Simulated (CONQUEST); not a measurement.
## Density-of-states run of HgTe

System: HgTe (4 atoms in the cell).
Method: Kohn-Sham DFT of a periodic cell, WC, PseudoDojo NC PBEsol, no spin polarisation (CONQUEST 1.3).

The structure derives from an entry of the Crystallography Open Database. It belongs to a series of runs on one base structure; here: atoms moved at random by about 0.15 A.

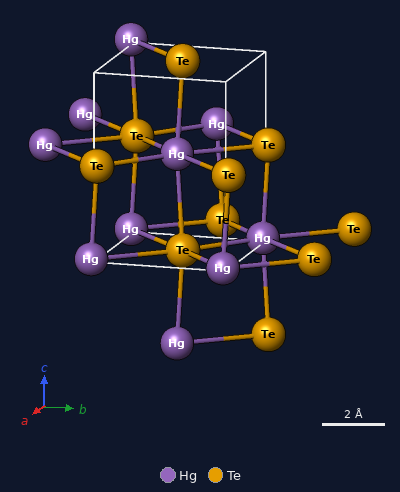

**Figure 1.** The structure (ball-and-stick view of the cell of the calculation, seen slightly off an axis; bonded neighbours outside the cell are drawn too). Near neighbours in the crystal (not all of them lie inside the picture): Hg has 6 Te at 3.02 to 3.35 Å; Te has 6 Hg at 3.02 to 3.35 Å.

### Key numbers

```json
{"quantity": "outcome", "value": "converged"}
{"quantity": "space group (tolerance 0.01 Å)", "value": "P1 (1)"}
{"quantity": "electrons treated", "value": "72"}
{"quantity": "free energy", "value": "−14772.8963 eV"}
{"quantity": "Fermi energy of the self-consistent step", "value": "−4.475 eV"}
{"quantity": "gap on the k-point mesh", "value": "none (metallic)"}
{"quantity": "hardware", "value": "1 thread of Intel Xeon (Granite Rapids), 192 GiB of memory available, shared host"}
{"quantity": "wall time", "value": "14 s"}
{"quantity": "peak memory", "value": "0.55 GiB"}
```

### Remarks

Further notes kept with the run: read_and_write: Functional in input file differs to pseudopotential but proceeding: 104 -116133. Points of doubt noted for this run: output prints bohr positions as angstrom; potential of other functional. Spin–orbit coupling is left out, which matters for Hg.

### Input
```
IO.Title HgTe
IO.Coordinates coords.dat
IO.FractionalAtomicCoords F
IO.Iprint 2
IO.Iprint_init 1
General.NumberOfSpecies 2
General.PseudopotentialType hamann
General.DistanceUnits A
General.FunctionalType 104
General.DifferentFunctional T
AtomMove.TypeOfRun static
AtomMove.FullStress T
Grid.GridCutoff 120
DM.SolutionMethod diagon
Diag.MPMesh T
Diag.GammaCentred T
Diag.MPMeshX 4
Diag.MPMeshY 4
Diag.MPMeshZ 3
Diag.kT 0.00367493
minE.SCTolerance 1e-6
SC.MaxIters 100
IO.AtomChargeOutput T
IO.writeDOS T
IO.write_proj_DOS T
%block ChemicalSpeciesLabel
1 200.590 Hg
2 127.600 Te
%endblock
```

Run as:
```bash
Conquest, then PostProcessCQ with the Process lines added to Conquest_input
```

### Output
```
Simulation cell dimensions:     4.4972 A  x     4.4972 A  x     6.3600 A

      Atomic coordinates (A )
         Atom         X         Y         Z  Species
            1    0.1481    8.3628    0.2208        1
            2    4.3973    4.1135    6.2302        1
            3    0.2042    0.2472    6.1570        2
            4    4.4535    4.4964    0.1477        2

         Monkhorst-Pack mesh:   4 x   4 x   3 gamma-centred
        This calculation includes non-local pseudopotentials,
         with a maximum core radius of      6.86982683

    Job title: HgTe
    Job to be run: static calculation

    Ground state search:
      Support functions represented with PAO basis
      1:1 PAO to SF mapping
      Non-spin-polarised electrons
      Solving for the K matrix using diagonalisation
      Using Fermi-Dirac smearing

    Integration grid size:     48 x   48 x   60

    Integration grid spacing:  0.094 A  x 0.094 A  x 0.106 A

    Number of species:  2
    --------------------------------------------------------
    |   #  mass (au)  Charge (e)  SF Rad (A )  NSF  Label  |
    --------------------------------------------------------
    |   1    200.590      20.000        3.604   19  Hg     |
    |   2    127.600      16.000        3.816   18  Te     |
    --------------------------------------------------------
          SCF tolerance:                 0.00000100
          SCF iterations:               100

    The functional used will be GGA WC

           radial cut-off to be used is taken to be max PAO cut-off radius for this species:    6.540870

           greatest ang. mom. for making density from PAOs:  2

           radial cut-off to be used is taken to be max PAO cut-off radius for this species:    6.869827

           greatest ang. mom. for making density from PAOs:  2
    Minimum blocs/proc is     2160. Maximum blocs/proc is     2160
    set_atom_dens: In set_atomic_density, electrons :      72.000000000000
 matrix_size & matrix_size_padH =           74          74

    Screened ion int: energy:    -420.747059169938 Ha

    new_SC_potl: Starting.  Tolerance:  0.10000E-05

    PulayMixSC: Starting Pulay mixing, A_up =  0.500 A_dn =  0.500
    PulayMixSC: Spin non-polarised calculation.
          Harris-Foulkes Energy            :      -542.912915394910101 Ha
          GroundState Energy (E-(1/2)TS)   :      -542.914384470047025 Ha
          Free Energy (E-TS)               :      -542.915853545183950 Ha
          DFT Total Energy                 :      -542.859823129262963 Ha
          Total number of electrons        :        72.000000000000071
    PulayMixSC: Pulay iteration     1 residual:              0.10364E-02
          Harris-Foulkes Energy            :      -542.892162634387887 Ha
          GroundState Energy (E-(1/2)TS)   :      -542.894330676823415 Ha
          Free Energy (E-TS)               :      -542.896498719258943 Ha
          DFT Total Energy                 :      -542.886078116199542 Ha
          Total number of electrons        :        72.000038254091280
    PulayMixSC: Pulay iteration     2 residual:              0.45575E-03
          Harris-Foulkes Energy            :      -542.890106173926711 Ha
          GroundState Energy (E-(1/2)TS)   :      -542.892094571259122 Ha
          Free Energy (E-TS)               :      -542.894082968591533 Ha
          DFT Total Energy                 :      -542.889917836970540 Ha
          Total number of electrons        :        72.000052300840977
    PulayMixSC: Pulay iteration     3 residual:              0.16377E-03
          Harris-Foulkes Energy            :      -542.889902657380958 Ha
          GroundState Energy (E-(1/2)TS)   :      -542.891915223098181 Ha
          Free Energy (E-TS)               :      -542.893927788815404 Ha
          DFT Total Energy                 :      -542.889894827532657 Ha
          Total number of electrons        :        72.000072549536469
    PulayMixSC: Pulay iteration     4 residual:              0.26847E-04
          Harris-Foulkes Energy            :      -542.889908623693373 Ha
          GroundState Energy (E-(1/2)TS)   :      -542.891916418223104 Ha
          Free Energy (E-TS)               :      -542.893924212752836 Ha
          DFT Total Energy                 :      -542.889908512597231 Ha
          Total number of electrons        :        72.000075461037781
    PulayMixSC: Pulay iteration     5 residual:              0.56119E-05
          Harris-Foulkes Energy            :      -542.889910316080204 Ha
          GroundState Energy (E-(1/2)TS)   :      -542.891917320945822 Ha
          Free Energy (E-TS)               :      -542.893924325811554 Ha
          DFT Total Energy                 :      -542.889910308879735 Ha
          Total number of electrons        :        72.000075115816614
    PulayMixSC: Pulay iteration     6 residual:              0.64640E-06
    PulayMixSC: Reached SCF tolerance of  0.64640E-06 after      6 iterations
      | Number of electrons      =        72.000075
      |* band energy as 2Tr[K.H] =       -90.808321121901869 Ha
      |  screened ion-ion energy =      -420.747059169938041 Ha
      |  Ha correction           =         2.172523438004044 Ha
      |  XC correction           =       -33.507063108317034 Ha
      | GS Energy as E-(1/2)TS   =      -542.891917320945822 Ha
      | Free Energy as E-TS      =      -542.893924325811554 Ha
      |* Harris-Foulkes energy   =      -542.889910316080204 Ha
      |* DFT total energy        =      -542.889910308879735 Ha
      |  estimated accuracy      =        -0.000000007200470 Ha
    get_E_and_F: Change in energy during last step of electronic optimisation: -0.16924E-05

    BIBLIOGRAPHY: Please consider citing the following references in the conquest.bib file

    CONQUEST:         Bowler2002pt, Miyazaki2004, Nakata2020
    Basis:            Bowler2019
    DM:               Bowler:2006xr
    Pseudopotentials: Hamann2013, Bowler2019
    XC functional:    Wu2006

    Warnings written to file Conquest_warnings; please check
```

### File PostProcessCQ.log
```
CONQUEST charge density conversion and STM image simulation

D. R. Bowler (UCL) and A. Nakata (NIMS)

  Creating projected density of states (pDOS); also generating DOS

  Calculating density of states (DOS)
    Reading k-points from eigenvalues file, not setting from input file
    Fermi level:     -0.16446 Ha   (=    -4.475 eV)
  Reading bands between   -0.100E+13Ha and    0.100E+13Ha
  Bands     1 to    74 were written out by CONQUEST
  DOS lower limit set by user:     -0.61450 Ha
  DOS upper limit set by user:      0.18550 Ha
  Sigma set by user:     0.005000 Ha
  Dividing DOS into   301 bins of width     0.002800 Ha
 iDOS_low is    17.999999994600092
  DOS between      -0.635 Ha and Ef integrates to       36.000 electrons
  DOS between      -0.635 Ha and       0.205 Ha integrates to       54.849 electrons

  Calculating projected density of states (DOS)
    Resolving in l
    Producing pDOS for all atoms in cell
  Opening block file: hilbert_make_blk.dat
  Original run on        1 processors
  Results of integrating pDOS between      -0.635 and       0.205 Ha (electrons per atom).
       Atom       Total        l=0        l=1        l=2
          1      11.760      1.288      0.512      9.960
          2      11.760      1.288      0.512      9.960
          3       6.240      1.931      4.153      0.156
          4       6.240      1.931      4.153      0.156
  Integrated pDOS:      36.000 electrons
```

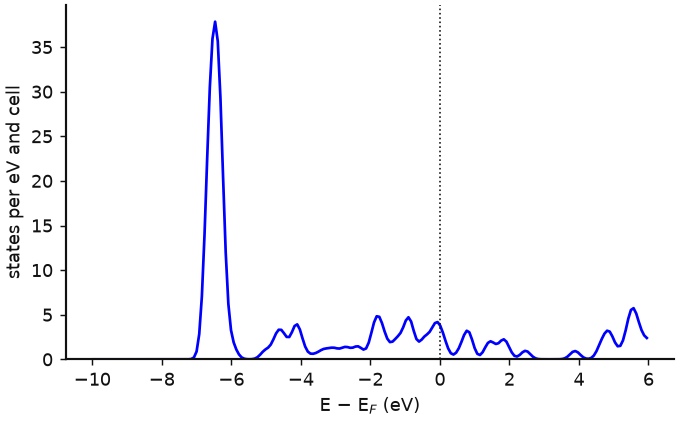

**Figure 2.** Density of states from the levels on the mesh of the run, whose fine structure reflects that mesh, with energies from the Fermi level of the run. At the top of the window the curve may fall because the computed bands end.

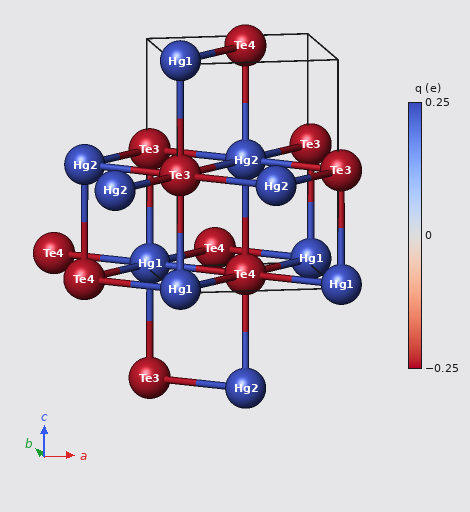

**Figure 3.** Mulliken charges, as the colour of each atom (ball-and-stick view of the cell of the calculation, seen slightly off an axis; bonded neighbours outside the cell are drawn too; atoms are numbered from 1 in the order of the input). By element: Hg +0.24 and Te −0.24 e.
